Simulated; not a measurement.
Consider MnS.

Space group Fm-3m; the calculation finds a residual pressure of about −7 GPa at this fixed cell; spin-polarised. Net moment 4.7 μB in the 2-atom cell of the calculation; not all magnetic orders were tried.

Input file:

```
crystal:
  lattice:
    - [0.0, 2.6045, 2.6045]
    - [2.6045, 0.0, 2.6045]
    - [2.6045, 2.6045, 0.0]
  atoms:
    - { symbol: Mn, position: [0.0, 0.0, 0.0], spin: 4.0 }
    - { symbol: S, position: [0.5, 0.5, 0.5] }
magnetization:
  spin_polarized: true
basis:
  ecutwfc: 500
  fft_grid_basis: typed
kpoints:
  mp_grid: { grid: [10, 10, 10] }
hamiltonian:
  xc: pbesol
  pseudopotentials: { kind: paw }
scf:
  occupations: { method: gaussian, width: 0.05 }
output:
  forces: true
  stress: true
  eigenvalues: true
  bader: true
  write_density: true
  volumetric_format: npy
  populations: true
  elf: true
```

Launched as:

```sh
dft run input.yaml --threads 2 --pin off --max-ram 4096MiB --backend cpu --events-out ev --progress --plain --runs-dir out
```

The picture shows the conventional cell (a = 5.21 Å, b = 5.21 Å, c = 5.21 Å, α = 90.00°, β = 90.00°, γ = 90.00°).

Method: DFT PBEsol, scalar-relativistic, plane waves, PAW.

**Predict the deformation density (crystal less neutral atoms): where will charge gather?**

Mn–S (2.60 Å): Δρ is +0.03 e/Å³ at the midpoint.
Over the whole cell, outside the masked cores, the largest gain, 0.06 e/Å³, lies 1.0 Å from a sulfur nucleus and 1.6 Å from a manganese one, and the largest loss, 0.04 e/Å³, lies 1.1 Å from a manganese nucleus.
In all about 0.16 e an atom is rearranged against the free atoms.
Bader charges: Mn +1.15 and S −1.15 e.

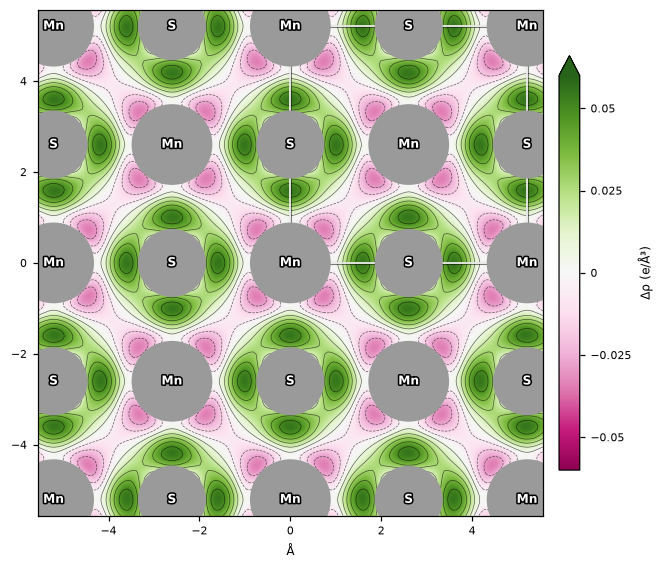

Computed deformation density: a map on the (100) plane of the conventional cell, with grey discs over the atomic cores.

Cores are masked to 0.9 Å (Mn) and 0.7 Å (S).

The plotted fields are those of the smooth pseudo-waves, so they aren't physical inside the PAW spheres.

Cost of the run: 16 s on 2 threads of Arm Neoverse N1 (shared host), peak memory 0.36 GiB.
